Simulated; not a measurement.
SiNi

Input

```
crystal:
  lattice:
    - [2.8354928602, 0.0, 0.0]
    - [0.0, 2.8354928602, 0.0]
    - [0.0, 0.0, 2.8354928602]
  atoms:
    - { symbol: Si, position: [0.5, 0.5, 0.5] }
    - { symbol: Ni, position: [0.0, 0.0, 0.0] }
basis:
  ecutwfc: 420
kpoints:
  mp_grid: { grid: [14, 14, 14] }
hamiltonian:
  xc: pbe
scf:
  occupations: { method: gaussian, width: 0.1 }
output:
  forces: true
  stress: true
  eigenvalues: true
  write_density: true
  write_potential: true
  elf: true
  volumetric_format: npy
relax:
  adjacent_minimum: "off"
  f_tol: 0.01
  max_steps: 60
  cell: { stress_tol: 0.1 }
```

Command:

```sh
dft run input.yaml --threads 1 --pin off --max-ram 2560MiB --backend cpu --events-out ev --progress --plain --runs-dir out
```

Below, planes, directions and counts refer to the conventional cell (a = 2.84 Å, b = 2.84 Å, c = 2.84 Å, α = 90.00°, β = 90.00°, γ = 90.00°).

The fields are those of the relaxed geometry.

Space group Pm-3m; computed without spin polarisation.

All numbers below come from DFT PBE, scalar-relativistic, plane waves, PAW.

Core electrons are frozen (PAW), and the valence fields are smoothed inside the atomic spheres.

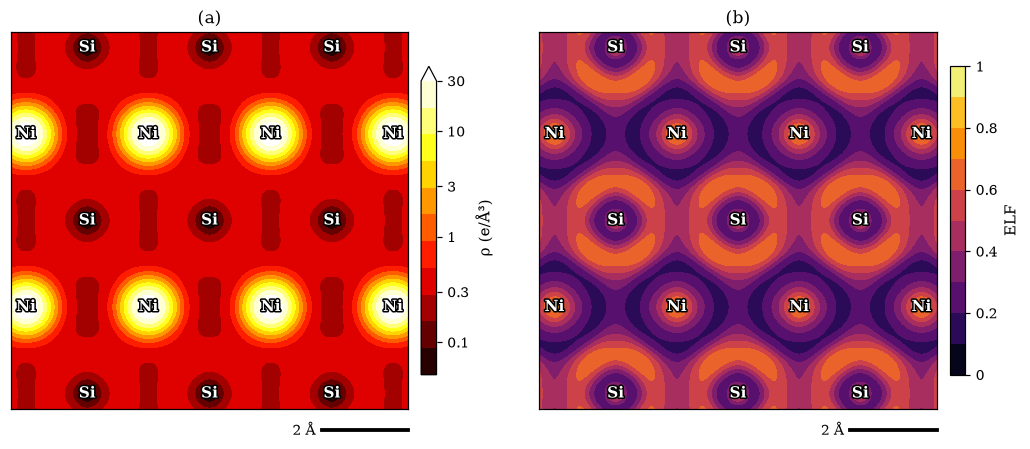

Figure 1. (a) valence pseudo-density; (b) electron localisation function on the (110) plane of the conventional cell.

### Describe what can be read from this map.

Atoms in the plane: Si and Ni.
Si–Ni (2.46 Å): ρ is about 0.37 e/Å³ halfway; the ELF peaks at about 0.65 in the valence shell of Si, 0.9 Å from its nucleus, and is about 0.45 at the midpoint.
Between the atoms the lowest density in this plane is 0.24 e/Å³.
The features right at Ni lie inside the PAW spheres, where the map follows smoothed inner orbitals and isn't to be read closely.

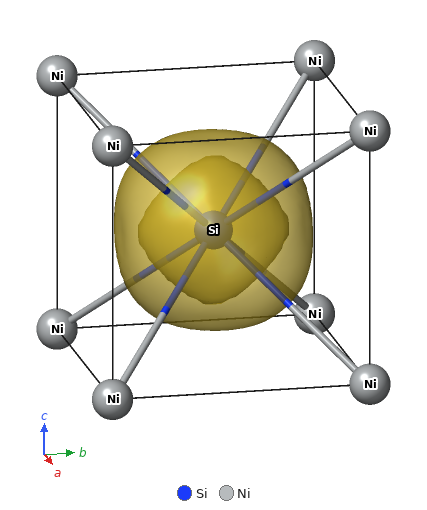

Figure 2. Isosurface of the electron localisation function at 0.55 (yellow), seen slightly off an axis. Only the valence region is drawn (cores and ρ < 0.01 e/Å³ removed). Sticks mark near contacts.

### Describe the localisation domains.

The ELF exceeds this value in one region wrapped around Si (its valence shell), counted in one cell of 2 atoms. Any copies at cell faces, edges or corners count once.

### Does the calculation make it a metal, or give it a gap?

It has no gap at the Fermi level at this level of theory.

Time and hardware: the PBE cell relaxation behind this (2 atoms in its input) took 6.6 s (wall time) on one thread of Intel Xeon Platinum 8488C (Sapphire Rapids), with a peak memory of 0.41 GiB. The host was shared with other jobs. The program was a development build.
